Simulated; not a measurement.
System: CuCl₂ (space group P4/mmm).

Computed with an electronic-structure code: all-electron LAPW DFT, no spin polarisation; energies at scaled volumes of the given cell, shape and fractions fixed, counted from the fit's minimum, third-order Birch-Murnaghan fit. All runs: no spin polarisation.

k mesh 6×6×6; occupations Fermi–Dirac; smearing width 0.05 eV; potentials all electron LAPW, scalar relativistic.

Describe the result: the energy against volume, with one curve for each functional. The cases: r2SCAN; PBEsol.

The fitted equilibrium volumes, smallest first, are PBEsol 28.094, r2SCAN 28.752 Å³/atom. The fitted bulk moduli, smallest first, are r2SCAN 38.8, PBEsol 39.8 GPa.

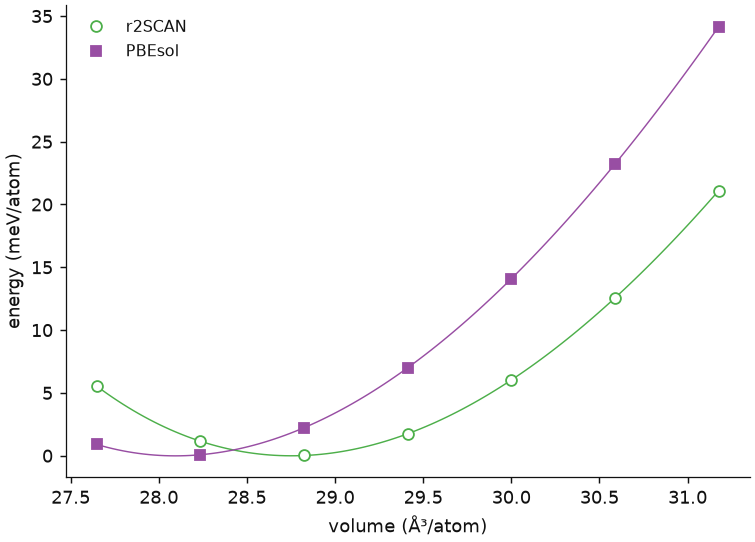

Keep in mind: shape and atomic fractions are frozen while scaling, which makes layered, chain and framework solids too stiff.

Cost: of two timed runs behind this (inputs of 3 atoms), the shorter took 3 min of wall time and the longer 3.6 min, on 2 threads of Intel Xeon at 2.5 GHz (Skylake/Cascade Lake). The hosts were shared with other jobs. The program was a development build.
